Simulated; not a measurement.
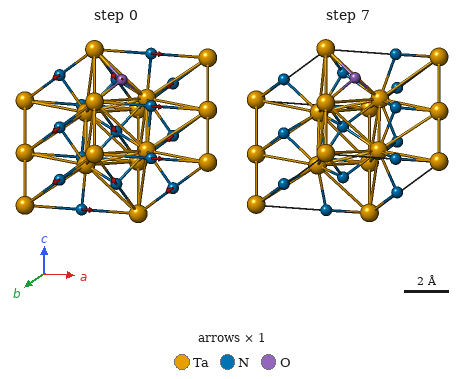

The structure of a defect cell of composition Ta₆N₆O before (left) and after (right) a relaxation, at one scale. The red arrows give the displacements, at their true length.

A ball-and-stick model of the cell of the calculation, seen from a free direction.

Case: O interstitial, charge +0, atoms relaxed.

These are results of an electronic-structure code, DFT PBE, scalar-relativistic, plane waves, PAW, not measurements. (plane-wave cutoff 420 eV; k-point mesh 5 × 5 × 4; occupations gaussian; smearing width 0.1 eV; mesh shifted by (0, 0, 0.5); no spin polarisation; atoms relaxed in a fixed cell; force threshold 0.02 eV/Å; at most 60 steps)

Summarise the run.

Answer. The largest moves, 0.59 Å, are those of N atoms. By element the largest moves are N 0.59 Å, O 0.11 Å, Ta 0.07 Å. The cell doesn't change. Near-neighbour distances that change, for instance: N–Ta 2.632 → 3.253 Å, N–Ta 2.632 → 2.011 Å, N–Ta 2.632 → 3.153 Å, N–Ta 2.632 → 2.110 Å. Bond angles that change, for instance: Ta–N–Ta 180.0° → 150.0°, Ta–N–Ta 180.0° → 151.2°, Ta–N–Ta 90.0° → 104.8°. After 6 accepted moves (7 points after the start) the energy has fallen by 7.883 eV per cell of the calculation. Largest force component: 4 eV/Å at the start, 0.02 eV/Å at the end. 1 step only repeated the SCF at the same geometry.

Limits of the set-up: the periodic images lie only 5.3 Å apart, so the values are limited by the cell's size.

A run of the PBE relaxation behind this (13 atoms in its input) took 1.8 min of wall time on 4 threads of Intel Xeon Platinum 8375C (Ice Lake), with a peak memory of 0.77 GiB. Command: `dft run input.yaml --threads 4 --pin off --max-ram 10240MiB --backend cpu --events-out ev --progress --plain --runs-dir out`. The host was shared with other jobs. The program was a development build.
